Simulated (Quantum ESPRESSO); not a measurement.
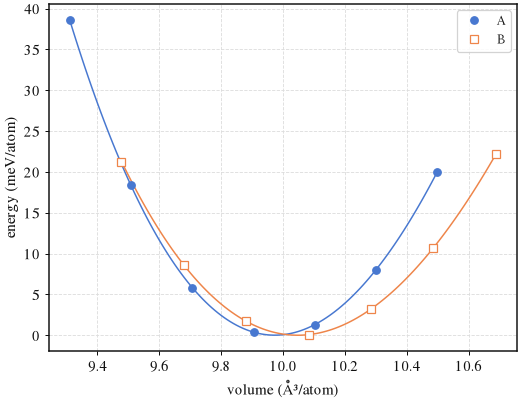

The figure compares two calculations of the energy against volume, each curve from its own zero. The first is for HfB₂, space group P6/mmm (No. 191).

The cell holds 3 atoms.

Computed with Quantum ESPRESSO 7.5: plane-wave DFT, no spin polarisation; energies at scaled volumes of the given cell, shape and fractions fixed, counted from the fit's minimum, third-order Birch-Murnaghan fit. Level: PBE.

k mesh 10×10×8; occupations Fermi–Dirac; smearing width 0.05 eV; potentials SSSP 1.3 efficiency PBE; wave cutoff 816.3 eV; density cutoff 5987 eV.

In the second, Hf is replaced by Sc on all its sites, which gives ScB₂ in the same structure. The second calculation uses k mesh 10×10×8.

> Which of A and B is the second calculation, and what did the change do?

B. The equilibrium volume rises from 9.97 to 10.05 Å³/atom (+0.8 %) and the bulk modulus falls from 251 to 192 GPa (−24 %).

For both, limits of the calculation: the atomic fractions, and in a volume scan the shape, are frozen while scaling, which makes layered, chain and framework solids too stiff.

V0 and the bulk modulus come from third-order Birch–Murnaghan fits.

Time and hardware: of two timed runs behind this (PBE equation of state; inputs of 3 atoms), the shorter needed 2.5 min of wall time and the longer 2.9 min, on one thread of Arm Neoverse V1. Launch command: `OMP_NUM_THREADS=1 pw.x -in pw.in > pw.out`. The hosts were shared, so the times are rough.
